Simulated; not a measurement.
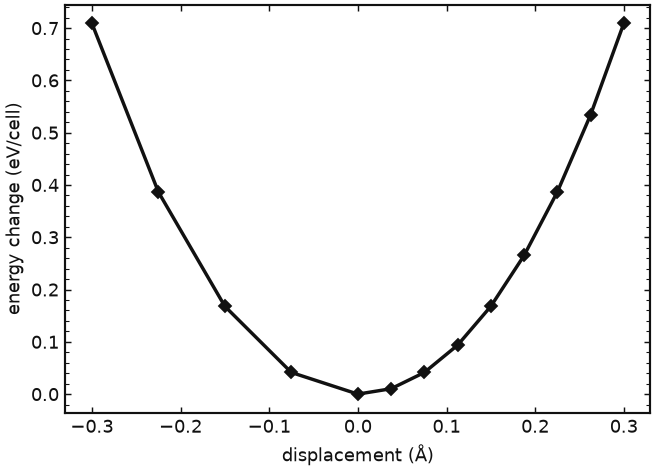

The plot gives the computed energy change against displacement for AlN, space group F-43m (No. 216).

Starting cell:
```yaml
crystal:
  lattice:
    - [0.00000, 2.18399, 2.18399]
    - [2.18399, 0.00000, 2.18399]
    - [2.18399, 2.18399, 0.00000]
  atoms:
    - { symbol: Al, position: [0.00000, 0.00000, 0.00000] }
    - { symbol: N, position: [0.75000, 0.75000, 0.75000] }
```

Method: all atoms of one element of a crystal moved along a line, all else fixed, by plane-wave density functional theory with PAW datasets, free energies less that of the undisturbed cell, pressure positive in compression; scalar-relativistic. Level: PBE, no spin polarisation.

| setting | value |
| --- | --- |
| wave cutoff | 420 eV |
| k mesh | 10×10×10 |
| occupations | Gaussian |
| smearing width | 0.05 eV |
| k shift | (0, 0, 0) (mesh steps) |
| start | as given |
| moved element | Al |
| direction | (0, −0.7071, −0.7071) (Cartesian unit vector) |

The points at displacement −0.225, −0.075, 0.15 and 0.3 follow from computed ones by symmetry.

From this curve and the settings, what does the calculation give for the force along the direction (sum over moved atoms), pressure and gap on the k mesh at the same points?

The force along the direction (sum over moved atoms) falls from 5.1 eV/Å at displacement −0.3000 Å to −5.1 eV/Å at 0.3000 Å, and changes sign near 0.000 Å. The pressure goes from 16.5 GPa at displacement −0.3000 Å to 16.5 GPa at 0.3000 Å, not monotonically, with a low of 4.9 GPa at 0.0000 Å. The gap on the k mesh stays open and runs from 2.589 eV at displacement −0.3000 Å to 2.589 eV at 0.3000 Å, with its largest value, 3.326 eV, at 0.0000 Å.

| displacement (Å) | force along the direction (sum over moved atoms) (eV/Å) | pressure (GPa) | gap on the k mesh (eV) |
| --- | --- | --- | --- |
| −0.3000 | 5.1 | 16.5 | 2.589 |
| −0.2250 | 3.6 | 11.3 | 2.753 |
| −0.1500 | 2.3 | 7.7 | 2.934 |
| −0.0750 | 1.1 | 5.6 | 3.128 |
| 0.0000 | 0.0 | 4.9 | 3.326 |
| 0.0375 | −0.6 | 5.0 | 3.227 |
| 0.0750 | −1.1 | 5.6 | 3.128 |
| 0.1125 | −1.7 | 6.4 | 3.030 |
| 0.1500 | −2.3 | 7.7 | 2.934 |
| 0.1875 | −2.9 | 9.3 | 2.842 |
| 0.2250 | −3.6 | 11.3 | 2.753 |
| 0.2625 | −4.3 | 13.7 | 2.668 |
| 0.3000 | −5.1 | 16.5 | 2.589 |

Keep in mind: reference crystal is not relaxed.

Time and hardware: 9 of the runs behind this (PBE single point; inputs of 2 atoms) took 0.73 to 6 s of wall time each (median 5.6 s), on one thread of Arm Neoverse V1 or Intel Xeon 6975P-C (Granite Rapids). Launch command: `dft run input.yaml --threads 1 --pin off --max-ram 2560MiB --backend cpu --events-out ev --progress --plain --runs-dir out`. The hosts were shared, so the times are rough. The program was a development build.
